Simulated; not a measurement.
SiNi: several calculations on one system

### Relaxation

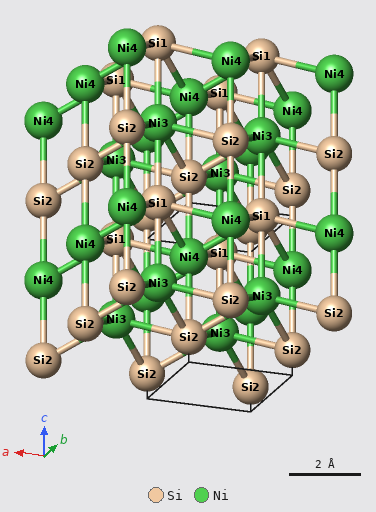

Solid SiNi (set up in Pmmn), before the relaxation. A ball-and-stick model of the cell of the calculation, repeated 2 × 2 × 2 with one cell outlined, seen from a free direction.

Case: volume × 1.06, shape and atoms relaxed.

These are results of DFT PBE, scalar-relativistic, plane waves, PAW, not measurements.

The input:
```yaml
crystal:
  lattice:
    - [3.1310814759, 0.0, 0.0]
    - [0.0, 3.3184649357, 0.0]
    - [0.0, 0.0, 4.7828138076]
  atoms:
    - { symbol: Si, position: [0.5, 0.5, 0.8421874501] }
    - { symbol: Si, position: [0.0, 0.0, 0.1578125499] }
    - { symbol: Ni, position: [0.5, 0.5, 0.3410445521] }
    - { symbol: Ni, position: [0.0, 0.0, 0.6589554479] }
basis:
  ecutwfc: 420
kpoints:
  mp_grid: { grid: [14, 12, 10] }
hamiltonian:
  xc: pbe
scf:
  occupations: { method: gaussian, width: 0.1 }
output:
  forces: true
  stress: true
  eigenvalues: true
relax:
  adjacent_minimum: "off"
  f_tol: 0.01
  max_steps: 30
  cell: { stress_tol: 0.1, fix: [volume] }
```

Launched with:
```bash
dft run input.yaml --threads 1 --pin off --max-ram 2560MiB --backend cpu --events-out ev --progress --plain --runs-dir out
```

Where does the relaxation end?

Answer. After 3 accepted moves (4 points after the start) the energy has fallen by 1.9 meV per cell of the calculation. The largest force component goes from 0.066 to 0.0065 eV/Å. The pressure goes from −8.91 to −8.52 GPa. At 1 point the geometry stayed and the basis and grid were re-selected for the new cell (energy shift of less than 0.05 meV per cell of the calculation at most each time). The largest moves relative to the cell, 0.005 Å, are those of Ni3 and Ni4. Ni4 goes along +c. By element the largest moves are Ni 0.005 Å, Si 0.003 Å. The drawn cell changes at constant volume: a 3.131 → 3.157 Å (+0.8 %), b 3.318 → 3.306 Å (−0.4 %), c 4.783 → 4.762 Å (−0.4 %). Some distances before and after: Si1–Ni3 2.386 → 2.374 Å, Si1–Ni3 (another image) 2.397 → 2.387 Å. The space group stays Pmmn (No. 59).

Step by step:

```csv
step,"E − E(0), meV/atom","largest force component, eV/Å","pressure, GPa",note
0,0.00,0.0664,-8.91,
1,-0.34,0.0203,-8.71,
2,-0.45,0.0117,-8.54,
3,-0.48,0.0065,-8.53,
4,-0.48,0.0065,-8.52,"same geometry, new basis"
```

The end point in the same view:

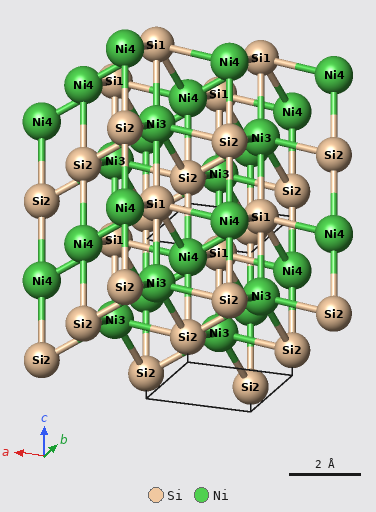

### Relaxation

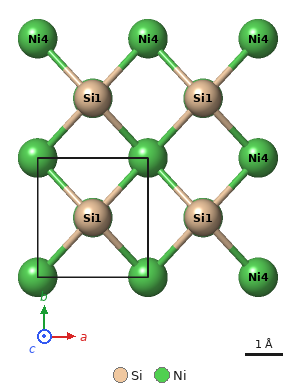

Starting structure of a crystal of SiNi (set up in Pmmn). A ball-and-stick model of the cell of the calculation, repeated 2 × 2 × 1 with one cell outlined, seen along the c axis.

Computed with DFT PBE, scalar-relativistic, plane waves, PAW.

Input file:
```yaml
crystal:
  lattice:
    - [3.02662, 0.0, 0.0]
    - [0.0, 3.2735, 0.0]
    - [0.0, 0.0, 4.69776]
  atoms:
    - { symbol: Si, position: [0.5, 0.5, 0.8423] }
    - { symbol: Si, position: [0.0, 0.0, 0.1577] }
    - { symbol: Ni, position: [0.5, 0.5, 0.34422] }
    - { symbol: Ni, position: [0.0, 0.0, 0.65578] }
basis:
  ecutwfc: 420
kpoints:
  mp_grid: { grid: [14, 12, 10] }
hamiltonian:
  xc: pbe
scf:
  occupations: { method: gaussian, width: 0.1 }
output:
  forces: true
  stress: true
  eigenvalues: true
  write_density: true
  write_potential: true
  elf: true
  volumetric_format: npy
relax:
  adjacent_minimum: "off"
  f_tol: 0.005
  max_steps: 80
  cell: { stress_tol: 0.05 }
```

Command:
```bash
dft run input.yaml --threads 1 --pin off --max-ram 2560MiB --backend cpu --events-out ev --progress --plain --runs-dir out
```

Q: Predict the outcome.

A: The largest moves relative to the cell, 0.009 Å, are those of Ni3 and Ni4. Ni4 goes along +c. By element the largest moves are Ni 0.009 Å, Si 0.004 Å. Cell: a 3.027 → 3.055 Å (+0.9 %), b 3.273 → 3.258 Å (−0.5 %), c 4.698 → 4.709 Å (+0.2 %). Volume +0.7 %. Among the contacts that change: Si1–Ni3 2.340 → 2.359 Å, Si1–Ni3 (another image) 2.358 → 2.351 Å. The space group stays Pmmn (No. 59). The energy falls by 0.8 meV per atom in 3 accepted moves (4 points after the start). Largest force component: 0.13 eV/Å at the start, 0.0017 eV/Å at the end. Pressure: 1.12 GPa at the start and −0.02 GPa at the end. At 1 point the geometry stayed and the basis and grid were re-selected for the new cell (energy shift of less than 0.05 meV per atom at most each time).

History of the run:

```csv
step,"E − E(0), meV/atom","largest force component, eV/Å","pressure, GPa","volume, Å³/atom",note
0,0.00,0.1251,1.12,11.636,
1,-0.48,0.0780,0.48,11.682,
2,-0.77,0.0024,-0.06,11.724,
3,-0.78,0.0016,-0.02,11.721,
4,-0.80,0.0017,-0.02,11.721,"same geometry, new basis"
```

After the run, drawn alike:

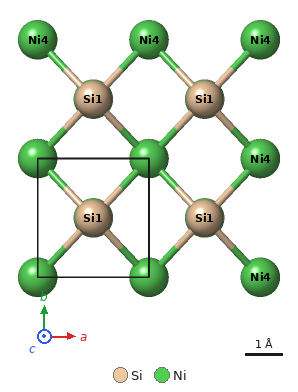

### A change

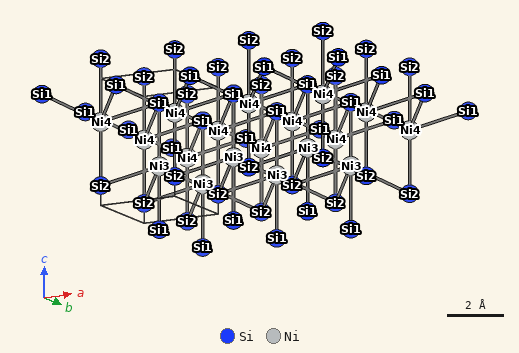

Reference structure: crystalline SiNi (set up in Pmmn). The picture is a ball-and-stick view of the cell of the calculation, repeated 3 × 2 × 1 with one cell outlined, seen from a free direction.

The calculation used an electronic-structure code, DFT PBE, scalar-relativistic, plane waves, PAW. Settings: plane-wave cutoff 420 eV; k-point mesh 14 × 12 × 10; occupations gaussian; smearing width 0.1 eV; no spin polarisation.

Now this is done to it. The volume is changed by +6.0 %. The cell's shape and the atoms are relaxed at that volume.

Predict the response.

Answer. The drawn cell changes as follows: a 3.055 → 3.157 Å (+3.3 %), b 3.258 → 3.306 Å (+1.5 %), c 4.709 → 4.762 Å (+1.1 %); the volume changes by +6.0 %. The largest moves relative to the cell, 0.011 Å, are those of Ni3 and Ni4. Ni4 goes along +c. Largest moves by element: Ni 0.011 Å, Si 0.008 Å. Near-neighbour distances before and after: Ni–Si 2.398 → 2.444 Å, Ni–Si 2.355 → 2.374 to 2.387 Å. The space group stays Pmmn (No. 59). It costs 19.8 meV per atom. Pressure: 0.0 GPa before, −8.5 GPa after.

Drawn alike, the variant:

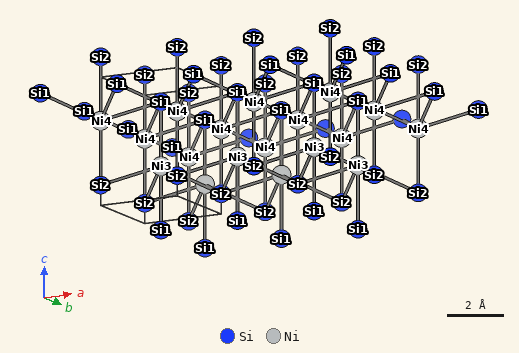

Wall times with 4 atoms in the input: PBE cell relaxation, 2.1 min on one thread of Arm Neoverse V2; PBE fixed-volume relaxation, 2.9 min on one thread (processor not recorded). This isn't a like-for-like benchmark. Some hosts were shared with other jobs. The program was a development build.
